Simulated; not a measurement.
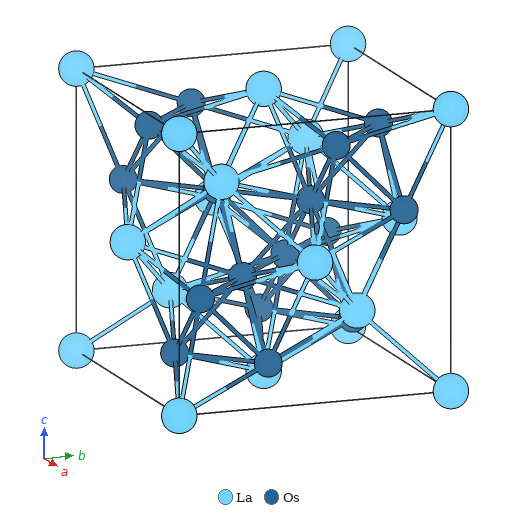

The image is a ball-and-stick drawing of a crystal, viewed slightly off an axis. The wireframe shows the conventional unit cell.

The lattice constants are a = 7.84 Å, b = 7.84 Å, c = 7.84 Å, α = 90.00°, β = 90.00°, γ = 90.00°.

The composition is LaOs2.

**What lattice type does the structure have?**

Face-centred cubic.

**What structure family is shown?**

Cubic Laves phase (C15, MgCu₂ type).

**Which atoms are bonded to Os?**

Six La and six Os (about 3.3 Å to La, 2.8 Å to Os).

The model is a structure as deposited in the Crystallography Open Database, scaled to 104.1 % of the listed volume; its atoms and cell weren't optimised. It was the input of a calculation with the program.

At this level of theory the cell isn't at rest (stretched, at -8 GPa), so its distances can differ from those at equilibrium, the more so the softer the solid.

The run behind this (6 atoms in its input) took 54 s on one thread (processor not recorded). The program was a development build.
